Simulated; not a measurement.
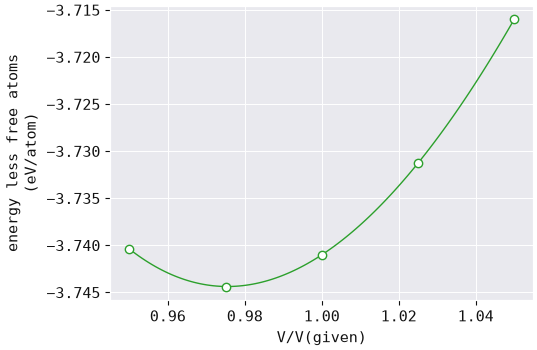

The figure shows the energy less free atoms against V/V(given) for Se, space group Pm-3m (No. 221).

Starting cell:
```
CELL_PARAMETERS angstrom
2.81056 0.00000 0.00000
0.00000 2.81056 0.00000
0.00000 0.00000 2.81056
ATOMIC_POSITIONS crystal
Se 0.00000 0.00000 0.00000
```

Computed with an electronic-structure code: periodic Kohn-Sham DFT of a crystal at fixed atoms, scaled to the stated factor times the given cell; pressure positive in compression, energy less spherical unpolarised free atoms. Level: PBEsol.

method all-electron LAPW; relativity scalar; k mesh 12×12×12; occupations Fermi–Dirac; smearing width 0.03 eV; basis error target 0.5 (meV/atom); nucleus Gaussian.

V(given) is 22.20 Å³/atom.

From this curve and the settings, what does the calculation give for the pressure at the same points?

The pressure falls from 2.322 GPa at V/V(given) 0.950 to −5.132 GPa at 1.050, and changes sign near 0.976.

```csv
V/V(given),pressure (GPa)
0.950,2.322
0.975,0.045
1.000,-1.932
1.025,-3.647
1.050,-5.132
```

Run times: 5 timed runs behind this took 5.6 to 8 s of wall time each (median 6 s), on one thread (processor not recorded). The program was a development build.
